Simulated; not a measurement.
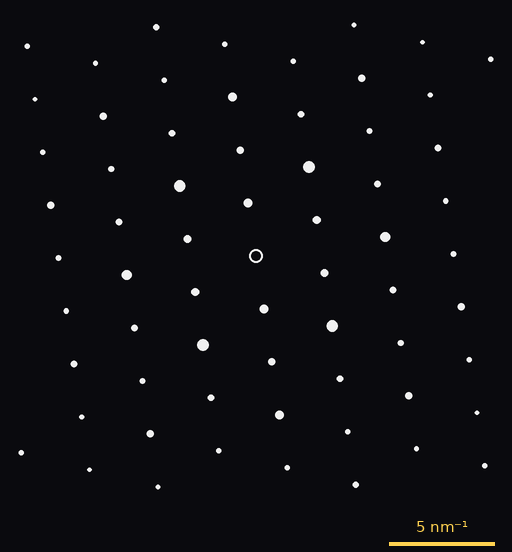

The pattern is a kinematic simulation for 300 kV electrons (no multiple scattering; isotropic B = 1 Å²).

Q: What net do the spots form, and what spacings does it show?

A: The spots form a centred rectangular net whose two shortest vectors correspond to d = 3.91 Å and 2.96 Å, 67.7° apart.

Q: What is the point symmetry of the pattern, intensities included?

A: 2mm. A zero-layer kinematic pattern is always centrosymmetric (Friedel's law).

Q: Which crystal and zone produced it?

A: This cannot be fixed from one zone alone; the pattern is [100] of Si2W, space group I4/mmm (No. 139), a = 3.203 Å, c = 7.813 Å. The net vectors are 0 0 2 and 0 1 1. Structure: the geometry relaxed with DFT PBEsol, scalar-relativistic, plane waves, PAW.

Time and hardware: the PBEsol cell relaxation behind this (3 atoms in its input) took 9.8 s (wall time) on 8 threads (processor not recorded). The program was a development build.
